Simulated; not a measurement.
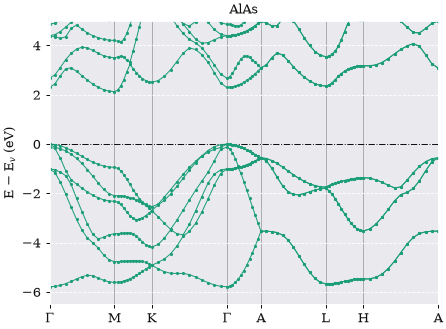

Band structure. Energies are counted from the top of the valence band. The path runs straight from each named point to the next.

Calculation on wurtzite AlAs, space group P6_3mc, 4 atoms in the cell; a = 4.002 Å, c = 6.578 Å (hexagonal axes).

Method: r2SCAN, all-electron LAPW, no spin polarisation, no spin-orbit coupling, 8×8×4 k mesh, Fermi-Dirac smearing of 0.05 eV.

**Read off the fundamental gap and say whether it is direct.**

A semiconductor. The gap along this path is 2.13 eV and indirect, from the valence-band top at Γ to the conduction-band bottom at M; the smallest direct gap is 2.30 eV, at Γ.

**How many bands meet at the valence-band top?**

Two bands meet at the valence-band top at Γ: it is doubly degenerate (spin aside). The next level lies only 0.12 eV lower.

**What are the direct gaps at H, M and L?**

The direct gaps are 4.54 eV at H, 3.07 eV at M and 4.10 eV at L.

Spin-orbit coupling is left out, which matters for As. LDA, GGA and most meta-GGA functionals understate gaps. The usual form of AlAs is zincblende.

Time and hardware: the r2SCAN band structure behind this (4 atoms in its input) needed 41 s on 2 threads of Arm Neoverse V1, with a peak memory of 0.45 GiB. Command: `dft run input.yaml --threads 2 --pin off --max-ram 6144MiB --backend cpu --events-out ev --progress --plain --runs-dir out`. The host was shared, and the program was a development build.
